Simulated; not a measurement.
# Calculations on CrB

## 1. Relaxation

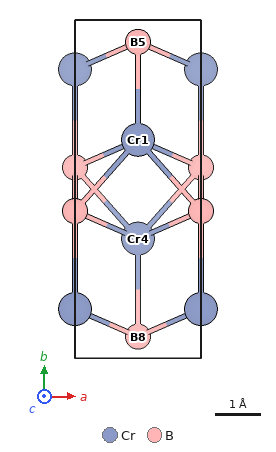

Starting structure of crystalline CrB (set up in Cmcm). The picture is a ball-and-stick view of the cell of the calculation, seen along the c axis.

Case: uniaxial strain along c of +6.0 %; a, b and atoms relaxed.

Level of theory: DFT PBEsol, scalar-relativistic, plane waves, PAW.

Input file:
```yaml
crystal:
  lattice:
    - [2.8499885426, 0.0, 0.0]
    - [0.0, 7.6568910739, 0.0]
    - [0.0, 0.0, 3.0672708667]
  atoms:
    - { symbol: Cr, position: [0.5, 0.6457988186, 0.75] }
    - { symbol: Cr, position: [0.0, 0.8542011814, 0.25] }
    - { symbol: Cr, position: [0.0, 0.1457988186, 0.75] }
    - { symbol: Cr, position: [0.5, 0.3542011814, 0.25] }
    - { symbol: B, position: [0.5, 0.9354208732, 0.75] }
    - { symbol: B, position: [0.0, 0.5645791268, 0.25] }
    - { symbol: B, position: [0.0, 0.4354208732, 0.75] }
    - { symbol: B, position: [0.5, 0.0645791268, 0.25] }
basis:
  ecutwfc: 420
kpoints:
  mp_grid: { grid: [12, 6, 12] }
hamiltonian:
  xc: pbesol
scf:
  occupations: { method: gaussian, width: 0.1 }
output:
  forces: true
  stress: true
  eigenvalues: true
relax:
  adjacent_minimum: "off"
  f_tol: 0.008
  max_steps: 40
  cell: { stress_tol: 0.015, fix: [c, angles] }
```

Command:
```bash
dft run input.yaml --threads 1 --pin off --max-ram 2560MiB --backend cpu --events-out ev --progress --plain --runs-dir out
```

> Predict the outcome.

After 3 accepted moves (4 points after the start) the energy has fallen by 0.5 meV per atom. Largest force component: 0.025 eV/Å at the start, 0.0015 eV/Å at the end. The pressure goes from −7.90 to −9.21 GPa. The SCF was repeated once at an unchanged geometry on a basis and grid sized afresh for the cell, which shifted the energy by less than 0.05 meV per atom at most. The atoms keep their places relative to the cell (all moves are under 0.005 Å). The drawn cell changes as follows: a 2.850 → 2.845 Å (−0.2 %), b 7.657 → 7.701 Å (+0.6 %), c unchanged at 3.067 Å; the volume changes by +0.4 %. Some distances before and after: Cr1–Cr4 2.709 → 2.722 Å, Cr1–B5 2.218 → 2.229 Å, Cr1–B7 2.151 → 2.157 Å. The space group stays Cmcm (No. 63). Cost: 3 min on 1 thread of Arm Neoverse V1, on a shared host, peak memory 0.66 GiB.

Limits of the set-up: an element that often carries a moment was run without spin polarisation.

## 2. Relaxation

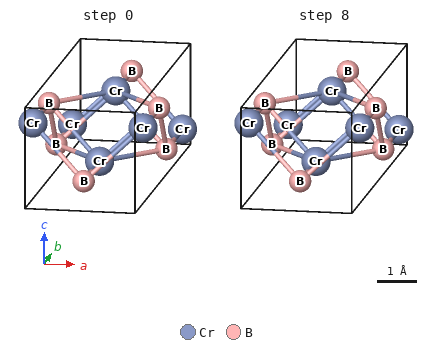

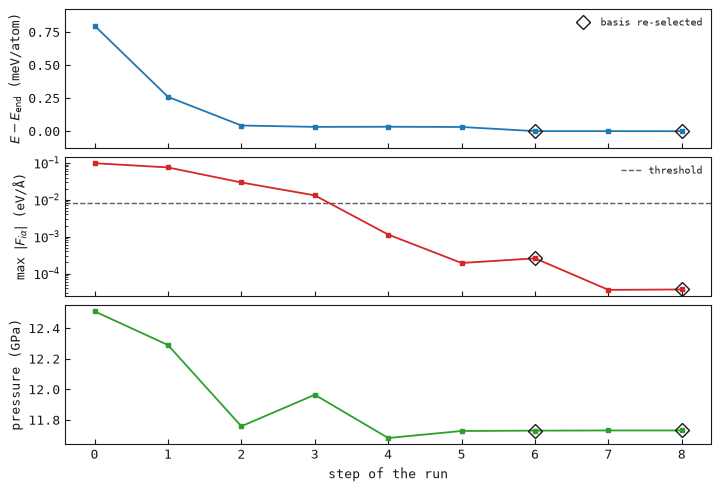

First and last geometry of a relaxation of crystalline CrB (set up in Cmcm), with the history of the run. The picture is a ball-and-stick view of the cell of the calculation, seen slightly off an axis.

Case: uniaxial strain along c of -6.0 %; a, b and atoms relaxed.

All numbers below come from an electronic-structure code, DFT PBEsol, scalar-relativistic, plane waves, PAW. (plane-wave cutoff 420 eV; k-point mesh 12 × 6 × 12; occupations gaussian; smearing width 0.1 eV; no spin polarisation; cell relaxed at fixed c, angles; force threshold 0.008 eV/Å; at most 40 steps)

> Did the run converge, and what did it change?

It converged. The largest moves relative to the cell, 0.007 Å, are those of B atoms. By element the largest moves are B 0.007 Å, Cr 0.003 Å. Cell: a 2.937 → 2.959 Å (+0.8 %), b 7.890 → 7.848 Å (−0.5 %), c unchanged at 2.720 Å. Volume +0.2 %. Among the contacts that change: B–Cr 2.276 → 2.259 Å, Cr–Cr 2.662 → 2.647 Å, B–B 1.718 → 1.724 Å, B–Cr 2.223 → 2.228 Å. The space group stays Cmcm (No. 63). Over 6 accepted moves (8 points after the start) the energy falls by 0.8 meV per atom. Largest force component: 0.098 eV/Å at the start, under 0.0001 eV/Å at the end. Pressure: 12.51 GPa at the start and 11.73 GPa at the end. The SCF was repeated twice at an unchanged geometry on a basis and grid sized afresh for the cell, which shifted the energy by less than 0.05 meV per atom at most. The run took 4.9 min on 1 thread of Arm Neoverse V1, on a shared host, peak memory 0.64 GiB.

Limits of the set-up: an element that often carries a moment was run without spin polarisation.

## 3. A change

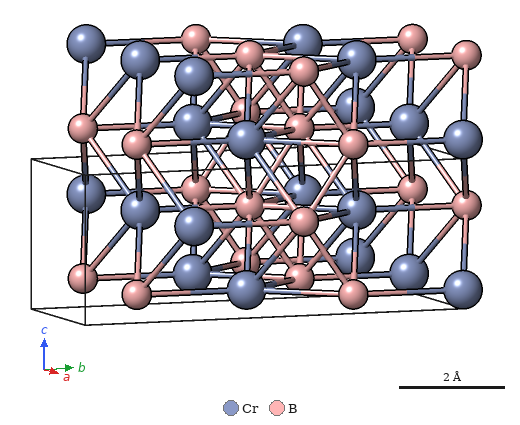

This is solid CrB (set up in Cmcm). A ball-and-stick model of the cell of the calculation, repeated 2 × 1 × 2 with one cell outlined, seen slightly off an axis.

Level of theory: DFT PBEsol, scalar-relativistic, plane waves, PAW. Settings: plane-wave cutoff 420 eV; k-point mesh 12 × 6 × 12; occupations gaussian; smearing width 0.1 eV; no spin polarisation.

Change: Uniaxial strain along c, −6.0 %, is applied. The a and b axes and the atoms are relaxed.

Input file:
```yaml
crystal:
  lattice:
    - [2.9367902241, 0.0, 0.0]
    - [0.0, 7.8900958782, 0.0]
    - [0.0, 0.0, 2.7200326554]
  atoms:
    - { symbol: Cr, position: [0.5, 0.6450376981, 0.75] }
    - { symbol: Cr, position: [0.0, 0.8549623019, 0.25] }
    - { symbol: Cr, position: [0.0, 0.1450376981, 0.75] }
    - { symbol: Cr, position: [0.5, 0.3549623019, 0.25] }
    - { symbol: B, position: [0.5, 0.9334434461, 0.75] }
    - { symbol: B, position: [0.0, 0.5665565539, 0.25] }
    - { symbol: B, position: [0.0, 0.4334434461, 0.75] }
    - { symbol: B, position: [0.5, 0.0665565539, 0.25] }
basis:
  ecutwfc: 420
kpoints:
  mp_grid: { grid: [12, 6, 12] }
hamiltonian:
  xc: pbesol
scf:
  occupations: { method: gaussian, width: 0.1 }
output:
  forces: true
  stress: true
  eigenvalues: true
relax:
  adjacent_minimum: "off"
  f_tol: 0.008
  max_steps: 40
  cell: { stress_tol: 0.015, fix: [c, angles] }
```

Run as
```bash
dft run input.yaml --threads 1 --pin off --max-ram 2560MiB --backend cpu --events-out ev --progress --plain --runs-dir out
```

Predict the response.

Energy change: +53.6 meV per atom. The pressure goes from 0.0 to 11.7 GPa. The principal stresses (compression positive) are 35.2 GPa along c and none across it. The drawn cell changes as follows: a 2.893 → 2.959 Å (+2.3 %), b 7.773 → 7.848 Å (+1.0 %), c 2.894 → 2.720 Å (−6.0 %); the volume changes by −3.0 %. The largest moves relative to the cell, 0.018 Å, are those of B5, B6, B7 and B8. B7 goes along −b. Largest moves by element: B 0.018 Å, Cr 0.006 Å. Some distances before and after: B–B 1.767 → 1.724 Å, B–Cr 2.185 → 2.228 Å, B–Cr 2.139 → 2.099 Å, B–Cr 2.249 → 2.259 Å. The space group stays Cmcm (No. 63).

Drawn alike, the variant:

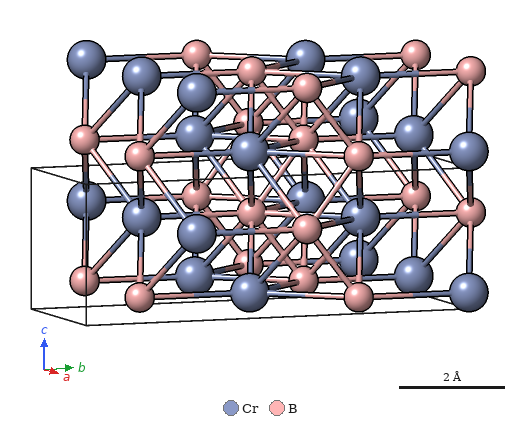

Limits of the set-up: an element that often carries a moment was run without spin polarisation.

## 4. Series

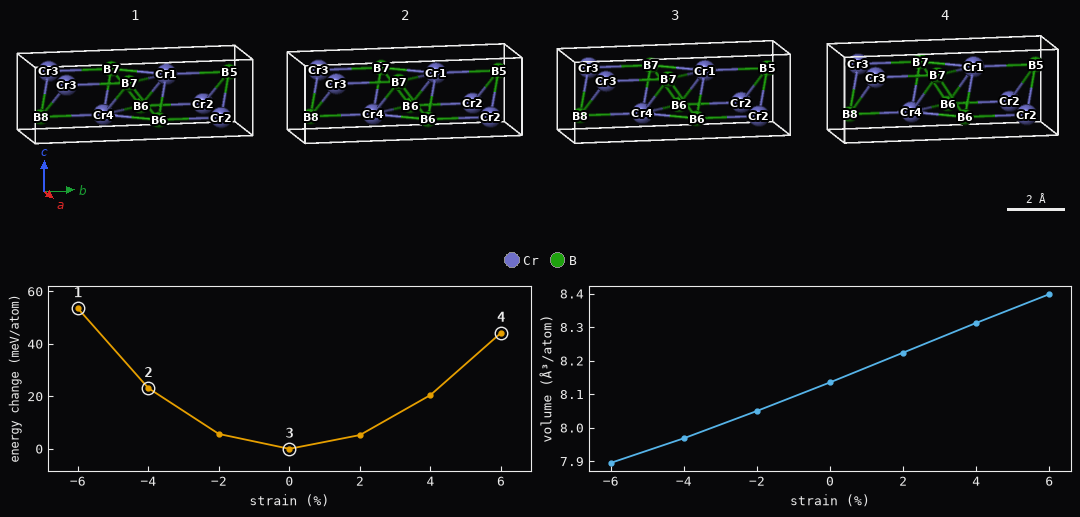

Members of a series of calculations on solid CrB (set up in Cmcm), marked on the first curve. The picture is a ball-and-stick view of the cell of the calculation, seen slightly off an axis.

Method: DFT PBEsol, scalar-relativistic, plane waves, PAW. Set-up: plane-wave cutoff 420 eV; k-point mesh 12 × 6 × 12; occupations gaussian; smearing width 0.1 eV; no spin polarisation.

**Describe the series.**

Uniaxial strain along c; a, b and atoms relaxed. 1 (strain −6.0 %): energy change 53.6 meV/atom, volume 7.90 Å³ per atom. 2 (strain −4.0 %): energy change 23.2 meV/atom, volume 7.97 Å³ per atom. 3 (strain 0.0 %): energy change 0.0 meV/atom, volume 8.14 Å³ per atom. 4 (strain 6.0 %): energy change 44.2 meV/atom, volume 8.40 Å³ per atom. The rest compares 1 with 4. Cell: a 2.959 → 2.845 Å (−3.9 %), b 7.848 → 7.701 Å (−1.9 %), c 2.720 → 3.067 Å (+12.8 %). Volume +6.4 %. Near-neighbour distances before and after: B–B 1.724 → 1.827 Å, B–Cr 2.099 → 2.184 Å, B–Cr 2.228 → 2.157 Å.

Limits of the set-up: an element that often carries a moment was run without spin polarisation.
